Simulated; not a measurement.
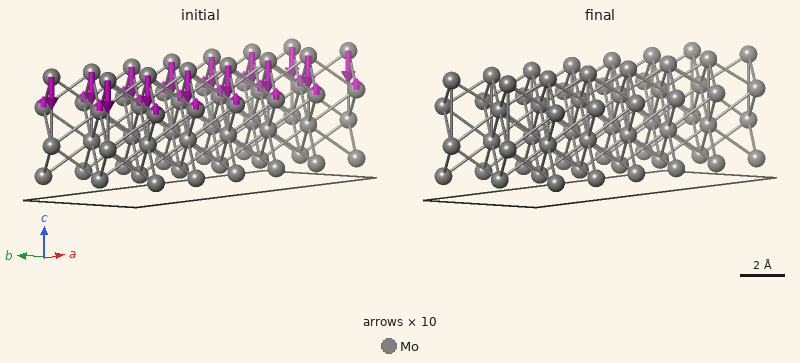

The structure of a slab of composition Mo (cut from the Im-3m phase) before (left) and after (right) a constrained relaxation, at one scale. The purple arrows give the displacements, 10 times their true length.

A ball-and-stick model of the 1 × 2 repeat of the cell, outlined in the plane, without the vacuum (origin shifted), seen from a free direction.

Case: flat (0 0 1) slab. 12 atoms are held fixed.

All numbers below come from an electronic-structure code, DFT PBE, scalar-relativistic, plane waves, PAW. (plane-wave cutoff 420 eV; k-point mesh 2 × 10 × 1; occupations gaussian; smearing width 0.1 eV; no spin polarisation; dipole correction; atoms relaxed in a fixed cell; force threshold 0.02 eV/Å; at most 45 steps)

Q: Summarise the run.

A: After 4 geometry steps the energy has fallen by 1.157 eV per cell of the calculation. Largest force component left free by the constraints: 1.7 eV/Å at the start, 0.00088 eV/Å at the end. The largest moves, 0.15 Å, are those of Mo atoms. The lattice vectors keep their values. Among the contacts that change: Mo–Mo 3.160 → 3.008 Å, Mo–Mo 2.737 → 2.623 Å, Mo–Mo 2.737 → 2.769 Å. Bond angles that change, for instance: Mo–Mo–Mo 109.5° → 116.9°, Mo–Mo–Mo 70.5° → 74.1°. The run took 12 min on 4 threads of Intel(R) Xeon(R) Processor @ 2.50GHz (Skylake/Cascade Lake), on a shared host, peak memory 4.7 GiB.
